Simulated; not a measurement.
## Nudged elastic band of Ga6AsP4 (part 2 of 3)

The same run, continued: Ga6AsP4 (defect cell, 11 atoms in the cell); DFT PBE, scalar-relativistic, plane waves, PAW, no spin polarisation; cutoff 420 eV, 2×3×3 k-mesh, Gaussian smearing of 0.02 eV. The structure derives from a Materials Project entry. It belongs to a series of runs on one base structure; here: climbing-image band for the jump of As by 3.88 A.

Geometry of the input (Å; fractional positions):
```
0.0000  0.0000  6.3938
-5.8216  -3.3611  0.0000
5.8216  -3.3611  0.0000
Ga 0.4994  0.3333  0.3333
Ga 0.4857  1.0000  0.6667
Ga 0.5126  0.6667  0.0000
Ga 0.9917  0.2881  0.9437
Ga 0.9917  0.9889  0.3785
Ga 0.9917  0.7230  0.6778
As 0.8847  0.3333  0.3333
P  0.8836  0.6667  0.0000
P  0.3763  0.3339  0.9975
P  0.3763  0.9969  0.3327
P  0.3763  0.6692  0.6698
```

Output, continued:
```
NEB image 3
preconditioner: auto → LDOS  [insulator: Δε(μ)=0.141 eV  Ē_g=13.754 eV  σ=0.020 eV  W_gap=0.58  n_scr=70 (ndim 8)  ℏωp=23.8 eV  f_vac=0.024  D(μ)=8.51/eV (n_scr^D=70)  ε∞_Penn≈4.0  β→1.0]
SCF 10 converged in 13 iterations: F = -30562.349042 eV  dr2 = 3.46e-8
NEB image 4
preconditioner: auto → LDOS  [insulator: Δε(μ)=0.062 eV  Ē_g=13.712 eV  σ=0.020 eV  W_gap=0.75  n_scr=70 (ndim 8)  ℏωp=23.8 eV  f_vac=0.023  D(μ)=10.00/eV (n_scr^D=70)  ε∞_Penn≈4.0  β→1.0]
SCF 11 converged in 14 iterations: F = -30572.714256 eV  dr2 = 3.97e-8
NEB image 5
preconditioner: auto → LDOS  [insulator: Δε(μ)=0.090 eV  Ē_g=13.655 eV  σ=0.020 eV  W_gap=0.51  n_scr=70 (ndim 8)  ℏωp=23.8 eV  f_vac=0.023  D(μ)=6.75/eV (n_scr^D=46)  ε∞_Penn≈4.0  β→1.0]
SCF 12 converged in 11 iterations: F = -30578.001710 eV  dr2 = 8.40e-8
NEB iter   2: max|band force component| = 5.201e1 eV/Å  barrier→ = 16.4731 eV  barrier← = 16.4732 eV  Δτ_max = 0.1922 Å  (63 SCF iters)
[... from here on the SCF iterations and repeated set-up lines of each step are left out, up to the last step ...]
NEB image 1
SCF 13 converged in 12 iterations: F = -30578.227561 eV  dr2 = 5.66e-8
NEB image 2
SCF 14 converged in 15 iterations: F = -30575.200763 eV  dr2 = 5.43e-8
NEB image 3
SCF 15 converged in 11 iterations: F = -30568.685907 eV  dr2 = 1.50e-8
NEB image 4
SCF 16 converged in 15 iterations: F = -30575.125218 eV  dr2 = 6.52e-8
NEB image 5
SCF 17 converged in 12 iterations: F = -30578.224064 eV  dr2 = 5.31e-8
NEB iter   3: max|band force component| = 3.015e1 eV/Å  barrier→ = 10.1363 eV  barrier← = 10.1363 eV  Δτ_max = 0.1970 Å  (65 SCF iters)
NEB image 1
SCF 18 converged in 14 iterations: F = -30578.273859 eV  dr2 = 9.04e-8
NEB image 2
SCF 19 converged in 12 iterations: F = -30576.850460 eV  dr2 = 4.66e-8
NEB image 3
SCF 20 converged in 11 iterations: F = -30573.913528 eV  dr2 = 3.06e-8
NEB image 4
SCF 21 converged in 11 iterations: F = -30576.805679 eV  dr2 = 4.28e-8
NEB image 5
SCF 22 converged in 15 iterations: F = -30578.271860 eV  dr2 = 4.18e-8
NEB iter   4: max|band force component| = 1.195e1 eV/Å  barrier→ = 4.9086 eV  barrier← = 4.9087 eV  Δτ_max = 0.1771 Å  (63 SCF iters)
NEB image 1
SCF 23 converged in 15 iterations: F = -30578.310591 eV  dr2 = 9.53e-8
NEB image 2
SCF 24 converged in 10 iterations: F = -30577.302214 eV  dr2 = 8.43e-8
NEB image 3
SCF 25 converged in 11 iterations: F = -30575.960722 eV  dr2 = 4.67e-8
NEB image 4
SCF 26 converged in 11 iterations: F = -30577.227755 eV  dr2 = 3.65e-8
NEB image 5
SCF 27 converged in 14 iterations: F = -30578.276508 eV  dr2 = 5.92e-8
NEB iter   5: max|band force component| = 6.377e0 eV/Å  barrier→ = 2.8614 eV  barrier← = 2.8615 eV  Δτ_max = 0.1936 Å  (61 SCF iters)
NEB image 1
SCF 28 converged in 13 iterations: F = -30578.339985 eV  dr2 = 8.49e-8
NEB image 2
SCF 29 converged in 11 iterations: F = -30577.390430 eV  dr2 = 9.79e-8
NEB image 3
SCF 30 converged in 10 iterations: F = -30576.953314 eV  dr2 = 2.94e-8
NEB image 4
SCF 31 converged in 10 iterations: F = -30577.352538 eV  dr2 = 9.69e-8
NEB image 5
SCF 32 converged in 10 iterations: F = -30578.309102 eV  dr2 = 5.45e-8
NEB iter   6: max|band force component| = 2.473e0 eV/Å  barrier→ = 1.8689 eV  barrier← = 1.8689 eV  Δτ_max = 0.1907 Å  (54 SCF iters)
NEB image 1
SCF 33 converged in 12 iterations: F = -30578.377732 eV  dr2 = 4.38e-8
NEB image 2
SCF 34 converged in 15 iterations: F = -30577.477338 eV  dr2 = 7.83e-8
NEB image 3
SCF 35 converged in 10 iterations: F = -30577.279513 eV  dr2 = 6.39e-8
NEB image 4
SCF 36 converged in 12 iterations: F = -30577.433368 eV  dr2 = 5.41e-8
NEB image 5
SCF 37 converged in 10 iterations: F = -30578.366379 eV  dr2 = 6.89e-8
NEB iter   7: max|band force component| = 1.504e0 eV/Å  barrier→ = 1.5427 eV  barrier← = 1.5427 eV  Δτ_max = 0.1996 Å  (59 SCF iters)
NEB image 1
SCF 38 converged in 10 iterations: F = -30578.532492 eV  dr2 = 3.04e-8
NEB image 2
SCF 39 converged in 11 iterations: F = -30577.621753 eV  dr2 = 6.27e-8
NEB image 3
SCF 40 converged in 12 iterations: F = -30577.180712 eV  dr2 = 4.44e-8
NEB image 4
SCF 41 converged in 13 iterations: F = -30577.579769 eV  dr2 = 7.23e-8
NEB image 5
SCF 42 converged in 9 iterations: F = -30578.417462 eV  dr2 = 9.01e-8
NEB iter   8: max|band force component| = 1.488e0 eV/Å  barrier→ = 1.6415 eV  barrier← = 1.6415 eV  Δτ_max = 0.1011 Å  (55 SCF iters)
NEB image 1
SCF 43 converged in 10 iterations: F = -30578.501022 eV  dr2 = 2.81e-8
NEB image 2
SCF 44 converged in 10 iterations: F = -30577.610253 eV  dr2 = 4.02e-8
NEB image 3
SCF 45 converged in 10 iterations: F = -30577.446506 eV  dr2 = 2.26e-8
NEB image 4
SCF 46 converged in 12 iterations: F = -30577.759211 eV  dr2 = 2.69e-8
NEB image 5
SCF 47 converged in 9 iterations: F = -30578.471051 eV  dr2 = 3.46e-8
NEB iter   9: max|band force component| = 5.029e-1 eV/Å  barrier→ = 1.3757 eV  barrier← = 1.3757 eV  CI = image 3  Δτ_max = 0.1998 Å  (51 SCF iters)
NEB image 1
SCF 48 converged in 9 iterations: F = -30578.572494 eV  dr2 = 2.48e-8
NEB image 2
SCF 49 converged in 9 iterations: F = -30577.711100 eV  dr2 = 6.23e-8
NEB image 3
SCF 50 converged in 10 iterations: F = -30577.440685 eV  dr2 = 7.83e-8
NEB image 4
SCF 51 converged in 9 iterations: F = -30577.752159 eV  dr2 = 6.79e-8
NEB image 5
SCF 52 converged in 9 iterations: F = -30578.395240 eV  dr2 = 4.19e-8
NEB iter  10: max|band force component| = 3.272e-1 eV/Å  barrier→ = 1.3815 eV  barrier← = 1.3816 eV  CI = image 3  Δτ_max = 0.0957 Å  (46 SCF iters)
NEB image 1
SCF 53 converged in 10 iterations: F = -30578.632365 eV  dr2 = 3.94e-8
NEB image 2
SCF 54 converged in 10 iterations: F = -30577.797949 eV  dr2 = 8.77e-8
NEB image 3
SCF 55 converged in 10 iterations: F = -30577.430951 eV  dr2 = 6.34e-8
NEB image 4
SCF 56 converged in 8 iterations: F = -30577.738021 eV  dr2 = 7.57e-8
NEB image 5
SCF 57 converged in 9 iterations: F = -30578.356631 eV  dr2 = 4.35e-8
NEB iter  11: max|band force component| = 2.128e-1 eV/Å  barrier→ = 1.3912 eV  barrier← = 1.3913 eV  CI = image 3  Δτ_max = 0.1600 Å  (47 SCF iters)
NEB image 1
SCF 58 converged in 10 iterations: F = -30578.667399 eV  dr2 = 2.34e-8
NEB image 2
SCF 59 converged in 9 iterations: F = -30577.898840 eV  dr2 = 1.64e-8
NEB image 3
SCF 60 converged in 11 iterations: F = -30577.444740 eV  dr2 = 6.48e-8
NEB image 4
SCF 61 converged in 8 iterations: F = -30577.712513 eV  dr2 = 7.53e-8
NEB image 5
SCF 62 converged in 8 iterations: F = -30578.313350 eV  dr2 = 8.24e-8
NEB iter  12: max|band force component| = 2.121e-1 eV/Å  barrier→ = 1.3774 eV  barrier← = 1.3775 eV  CI = image 3  Δτ_max = 0.0797 Å  (46 SCF iters)
NEB image 1
SCF 63 converged in 9 iterations: F = -30578.643024 eV  dr2 = 6.55e-8
NEB image 2
SCF 64 converged in 9 iterations: F = -30577.833314 eV  dr2 = 6.58e-8
NEB image 3
SCF 65 converged in 9 iterations: F = -30577.446745 eV  dr2 = 2.76e-8
NEB image 4
SCF 66 converged in 8 iterations: F = -30577.740928 eV  dr2 = 3.88e-8
NEB image 5
SCF 67 converged in 8 iterations: F = -30578.348739 eV  dr2 = 3.01e-8
NEB iter  13: max|band force component| = 8.824e-2 eV/Å  barrier→ = 1.3754 eV  barrier← = 1.3755 eV  CI = image 3  Δτ_max = 0.0252 Å  (43 SCF iters)
NEB image 1
SCF 68 converged in 8 iterations: F = -30578.646774 eV  dr2 = 3.19e-8
NEB image 2
SCF 69 converged in 7 iterations: F = -30577.843192 eV  dr2 = 9.46e-8
NEB image 3
SCF 70 converged in 7 iterations: F = -30577.450888 eV  dr2 = 7.99e-8
NEB image 4
SCF 71 converged in 7 iterations: F = -30577.738676 eV  dr2 = 3.01e-8
NEB image 5
SCF 72 converged in 6 iterations: F = -30578.338331 eV  dr2 = 3.03e-8
NEB iter  14: max|band force component| = 6.350e-2 eV/Å  barrier→ = 1.3713 eV  barrier← = 1.3714 eV  CI = image 3  Δτ_max = 0.0702 Å  (35 SCF iters)
NEB image 1
SCF 73 converged in 9 iterations: F = -30578.638342 eV  dr2 = 6.34e-8
NEB image 2
SCF 74 converged in 9 iterations: F = -30577.826917 eV  dr2 = 2.51e-8
NEB image 3
SCF 75 converged in 9 iterations: F = -30577.458039 eV  dr2 = 2.07e-8
NEB image 4
SCF 76 converged in 8 iterations: F = -30577.753187 eV  dr2 = 2.79e-8
NEB image 5
SCF 77 converged in 7 iterations: F = -30578.337065 eV  dr2 = 4.06e-8
NEB iter  15: max|band force component| = 6.216e-2 eV/Å  barrier→ = 1.3641 eV  barrier← = 1.3642 eV  CI = image 3  Δτ_max = 0.0353 Å  (42 SCF iters)
NEB image 1
SCF 78 converged in 9 iterations: F = -30578.633904 eV  dr2 = 6.83e-8
NEB image 2
SCF 79 converged in 8 iterations: F = -30577.825086 eV  dr2 = 2.20e-8
NEB image 3
SCF 80 converged in 8 iterations: F = -30577.461704 eV  dr2 = 3.20e-8
NEB image 4
SCF 81 converged in 7 iterations: F = -30577.760574 eV  dr2 = 4.53e-8
NEB image 5
SCF 82 converged in 6 iterations: F = -30578.329653 eV  dr2 = 5.07e-8
NEB iter  16: max|band force component| = 6.464e-2 eV/Å  barrier→ = 1.3605 eV  barrier← = 1.3605 eV  CI = image 3  Δτ_max = 0.0352 Å  (38 SCF iters)
NEB image 1
SCF 83 converged in 8 iterations: F = -30578.631568 eV  dr2 = 4.25e-8
NEB image 2
SCF 84 converged in 8 iterations: F = -30577.825815 eV  dr2 = 2.39e-8
NEB image 3
SCF 85 converged in 8 iterations: F = -30577.464571 eV  dr2 = 2.48e-8
NEB image 4
SCF 86 converged in 6 iterations: F = -30577.763604 eV  dr2 = 3.06e-8
NEB image 5
SCF 87 converged in 5 iterations: F = -30578.324494 eV  dr2 = 8.39e-8
NEB iter  17: max|band force component| = 4.934e-2 eV/Å  barrier→ = 1.3576 eV  barrier← = 1.3577 eV  CI = image 3  Δτ_max = 0.0697 Å  (35 SCF iters)
NEB image 3
SCF 88 converged in 8 iterations: F = -30577.467870 eV  dr2 = 6.92e-8
NEB iter  18: max|band force component| = 1.186e-1 eV/Å  barrier→ = 1.3543 eV  barrier← = 1.3544 eV  CI = image 3  Δτ_max = 0.0706 Å  (8 SCF iters)
NEB image 1
preconditioner: auto → LDOS  [insulator: Δε(μ)=0.063 eV  Ē_g=13.612 eV  σ=0.020 eV  W_gap=0.50  n_scr=70 (ndim 8)  ℏωp=23.8 eV  f_vac=0.023  D(μ)=6.37/eV (n_scr^D=40)  ε∞_Penn≈4.1  β→1.0]
SCF 89 converged in 8 iterations: F = -30578.620013 eV  dr2 = 4.40e-8
NEB image 2
preconditioner: auto → LDOS  [insulator: Δε(μ)=0.056 eV  Ē_g=13.557 eV  σ=0.020 eV  W_gap=0.52  n_scr=70 (ndim 8)  ℏωp=23.8 eV  f_vac=0.027  D(μ)=7.27/eV (n_scr^D=58)  ε∞_Penn≈4.1  β→1.0]
SCF 90 converged in 8 iterations: F = -30577.809660 eV  dr2 = 5.25e-8
NEB image 3
preconditioner: auto → LDOS  [insulator: Δε(μ)=0.111 eV  Ē_g=13.480 eV  σ=0.020 eV  W_gap=0.50  n_scr=70 (ndim 8)  ℏωp=23.8 eV  f_vac=0.030  D(μ)=6.28/eV (n_scr^D=40)  ε∞_Penn≈4.1  β→1.0]
SCF 91 converged in 7 iterations: F = -30577.467771 eV  dr2 = 6.23e-8
NEB image 4
preconditioner: auto → LDOS  [insulator: Δε(μ)=0.134 eV  Ē_g=13.483 eV  σ=0.020 eV  W_gap=0.50  n_scr=70 (ndim 8)  ℏωp=23.8 eV  f_vac=0.025  D(μ)=6.27/eV (n_scr^D=40)  ε∞_Penn≈4.1  β→1.0]
SCF 92 converged in 7 iterations: F = -30577.773251 eV  dr2 = 7.57e-8
NEB image 5
iter 1 solved again at ethr=4.90e-7 eV; its pass at ethr=3.10e-3 eV (dr2=5.53e-4 eV) is discarded
SCF iter   1: F=—  HF=-30578.324858 eV  |F-HF|=—  |Δ(HF+E_count)|=         —  Δρ=7.94e-4  dr2=5.71e-4  ethr=4.90e-7  ⟨swp⟩=3.0  Hψ=2405  notcnv=0
preconditioner: auto → LDOS  [insulator: Δε(μ)=0.147 eV  Ē_g=13.551 eV  σ=0.020 eV  W_gap=0.50  n_scr=70 (ndim 8)  ℏωp=23.8 eV  f_vac=0.022  D(μ)=6.29/eV (n_scr^D=40)  ε∞_Penn≈4.1  β→1.0]
SCF iter   2: F=—  HF=-30578.324853 eV  |F-HF|=—  |Δ(HF+E_count)|=   5.12e-6  Δρ=1.89e-4  dr2=1.64e-4  ethr=4.90e-7  ⟨swp⟩=2.0  Hψ=1043  notcnv=0
SCF iter   3: F=—  HF=-30578.324818 eV  |F-HF|=—  |Δ(HF+E_count)|=   3.51e-5  Δρ=7.25e-5  dr2=4.08e-5  ethr=1.45e-7  ⟨swp⟩=2.8  Hψ=1237  notcnv=0
SCF iter   4: F=—  HF=-30578.324755 eV  |F-HF|=—  |Δ(HF+E_count)|=   6.22e-5  Δρ=1.89e-5  dr2=2.01e-6  ethr=3.61e-8  ⟨swp⟩=2.0  Hψ=759  notcnv=0
SCF iter   5: F=—  HF=-30578.324755 eV  |F-HF|=—  |Δ(HF+E_count)|=   3.98e-7  Δρ=9.42e-6  dr2=4.79e-7  ethr=1.78e-9  ⟨swp⟩=2.2  Hψ=939  notcnv=0
SCF iter   6: F=—  HF=-30578.324755 eV  |F-HF|=—  |Δ(HF+E_count)|=   2.63e-8  Δρ=4.57e-6  dr2=1.63e-7  ethr=4.24e-10  ⟨swp⟩=2.0  Hψ=851  notcnv=0
SCF iter   7: F=-30578.324755 eV  HF=-30578.324755 eV  |F-HF|=2.79e-8  |Δ(HF+E_count)|=   3.42e-8  Δρ=2.78e-6  dr2=4.13e-8  ethr=8.85e-11  ⟨swp⟩=4.4  Hψ=1909  notcnv=0
SCF 93 converged in 7 iterations: F = -30578.324755 eV  dr2 = 4.13e-8
NEB image 1
NSCF: frozen V_eff on 9 k-points
NEB image 2
NSCF: frozen V_eff on 9 k-points
NEB image 4
NSCF: frozen V_eff on 9 k-points
NEB image 5
NSCF: frozen V_eff on 9 k-points
NEB image 3
NSCF: frozen V_eff on 9 k-points
the band table was solved once a step of the walk had ended and its energy, with any forces and stress, was formed, with the checks that follow a solve (2292 applications of the Hamiltonian). They found nothing against the state; the energy, forces and stress were not computed again (output.eigenvalues in the input reference)
NEB iter  19: max|band force component| = 4.511e-2 eV/Å  barrier→ = 1.3544 eV  barrier← = 1.3545 eV  CI = image 3  Δτ_max = 0.0000 Å  (37 SCF iters)
```

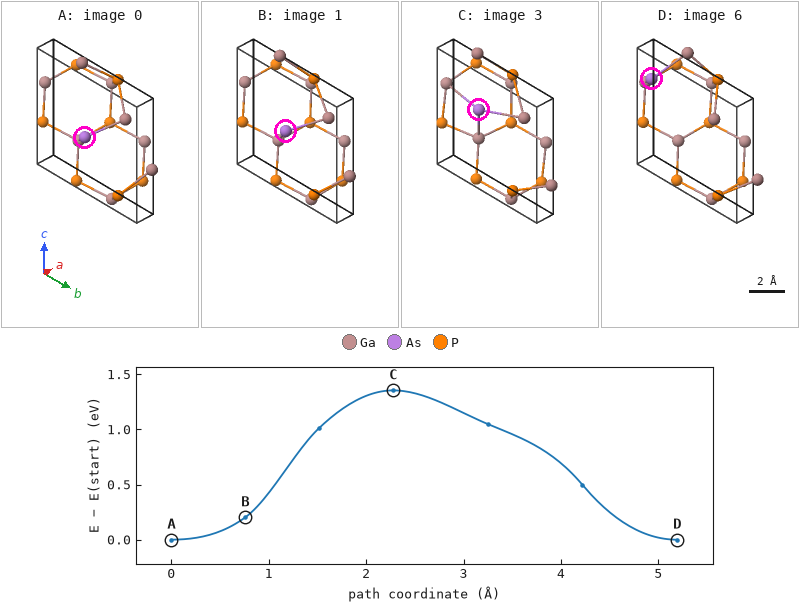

Fig. 1: Images of the last band (counted from 0; ball-and-stick, simulation cell, seen at an oblique angle), with the moving atom and its periodic copies ringed, above the energy along the path; the line is a cubic interpolation that uses the forces. The highest image is number 3, 1.354 eV above the start and 1.354 eV above the end (the climbing image); start and end have the same energy. The path is 5.19 Å long, and As7 moves most (3.88 Å). The band converged in 19 iterations.

```
SCF converged after 7 iterations
Free energy (F): -30577.467771 eV
Harris-Foulkes:  -30577.467771 eV  (|F-HF|=3.76e-8)
Internal energy: -30577.466515 eV  (E = F + TS)
E sigma→0 (E₀):  -30577.467143 eV
Entropy (-TS):   -0.001256 eV (-0.114 meV/atom)
Fermi energy:    6.618327 eV
--- Per-component energies (eV) ---
  E_band       = -711.854081
  E_kinetic    = 1066.918110
  E_local      = -15449.636648  (includes V_loc(G=0)·N_el)
  E_nonlocal   = 2007.753209
  E_hartree    = 7289.852406
  E_xc         = -735.075979
  E_vxc        = -663.276488  (∫ρ·V_xc dr)
  E_paw        = -16038.288298  (= ΣΔE_a)
  E_vpaw       = -2253.318832  (= ΣTr[D̂ρ^β])
  E_aug_tail   = -0.000657  (compensation charges beyond the density's cutoff)
  E_ewald      = -8718.988658
  E_smearing   = -0.001256  (= −TS)
  E_closure    = -0.000000  (closes the sum)
  Σ components = -30577.467771   (vs F -30577.467771, Δ=0.00e0)
--- Forces (eV/Å), atoms counted from 1 ---
  atom   1  Ga     0.00427031    -0.00395050     0.00798137
  atom   2  Ga     0.00223768     0.00346384    -0.00274255
  atom   3  Ga     0.00583330    -0.00231753    -0.00245666
  atom   4  Ga    -0.00951669    -0.00825531     0.00306947
  atom   5  Ga     0.01049430    -0.01108410    -0.00273165
  atom   6  Ga    -0.00624814     0.00745110    -0.00047473
  atom   7  As     0.00159182     0.00639317    -0.01427125
  atom   8  P     -0.00253224     0.00447777    -0.01423502
  atom   9  P     -0.04500100     0.00558414     0.00524135
  atom  10  P      0.01265531    -0.04198369     0.00687319
  atom  11  P      0.02621702     0.04019134     0.01372848
  max |Σ_I F_I| component: 2.98e-5 eV/Å
--- Band table (eV; the first three rows and the last of 9) ---
```

Timing: a run of the PBE path search behind this (11 atoms in its input) took 5.3 min on 4 threads of Intel Xeon 6975P-C (Granite Rapids), with a peak memory of 1.5 GiB. Launch command: `dft run input.yaml --threads 4 --pin off --max-ram 8192MiB --backend cpu --events-out ev --progress --plain --runs-dir out`. The host was shared, so the time is rough. The program was a development build.
